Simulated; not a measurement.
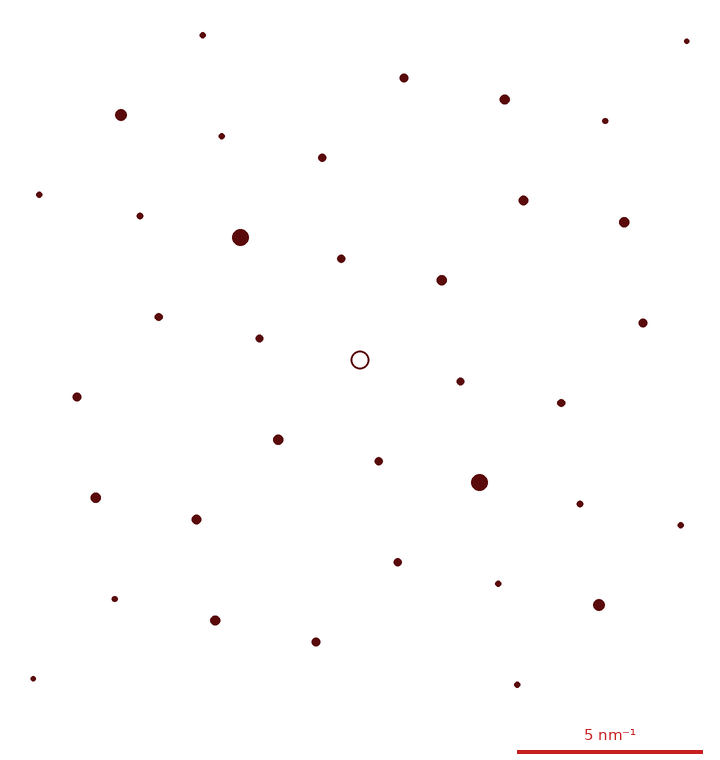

Simulated selected-area electron diffraction pattern (100 kV, kinematic approximation, thin crystal, B = 0.3 Å² for all atoms).

> What net do the spots form, and what spacings does it show?

The spots form a centred rectangular net with both shortest vectors at d = 3.59 Å, 67.4° apart.

> What is the point symmetry of the pattern, intensities included?

2mm. A zero-layer kinematic pattern is always centrosymmetric (Friedel's law).

> Which crystal and zone produced it?

This cannot be fixed from one zone alone; the pattern is [211] of Sn3Pt2, space group P6_3/mmc (No. 194), a = 4.31 Å, c = 12.91 Å (hexagonal axes). The net vectors are 0 1 -1 and -1 1 1. Structure: the geometry relaxed (final pressure about 5 GPa) with the program, DFT, PAW plane waves, r2scan.

Cost: a run of the calculation behind this (10 atoms in its input) took 2.8 min of wall time on 2 threads of Intel Xeon Platinum 8488C (Sapphire Rapids), with a peak memory of 1.3 GiB. The host was shared, so the time is rough. The program was a development build.
